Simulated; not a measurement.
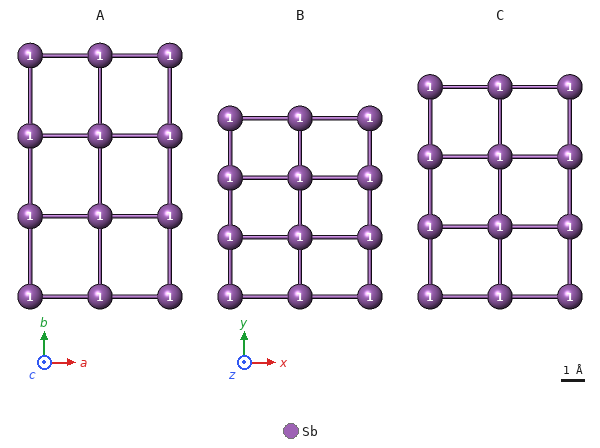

Crystalline Sb (Pm-3m): the cell is strained along y alone, with the atoms kept at their fractional coordinates. x, y and z are the Cartesian axes of the input. A ball-and-stick model of the cell of the calculation, repeated 2 × 3 × 2 with one cell outlined, seen along the c axis.

Level of theory: DFT r2SCAN, scalar-relativistic, plane waves, PAW. Set-up: plane-wave cutoff 500 eV; k-point mesh 16 × 16 × 16; occupations gaussian; smearing width 0.15 eV; no spin polarisation. Energies (free energies at the smearing named) are counted from the cell as listed in its source, which wasn't relaxed.

**Rank the frames from lowest to highest energy.**

Lowest first: C (the strain 0.00, 0 meV/atom), A (the strain 0.15, 239 meV/atom), B (the strain −0.15, 332 meV/atom). Over the whole scan: of the computed points the lowest is at the strain −0.0375, −12 meV/atom. At the ends of the scan the energy is 332 meV/atom (−0.15) and 239 meV/atom (0.15). The unrelaxed reference is under a pressure of −3.8 GPa, which tilts the curve. The distortion takes the space group from Pm-3m to P4/mmm. At the strain −0.15 the cell of the drawing goes b 3.160 → 2.686 Å.

Time and hardware: 10 of the runs behind this (r2SCAN single point) needed 7.1 to 9.6 s of wall time each (median 8.4 s), on one thread of Arm Neoverse V1 (where recorded). Launch command of the longest: `dft run input.yaml --threads 1 --pin off --max-ram 1228MiB --backend cpu --events-out ev --progress --plain --runs-dir out`. Some hosts were shared, and the program was a development build.
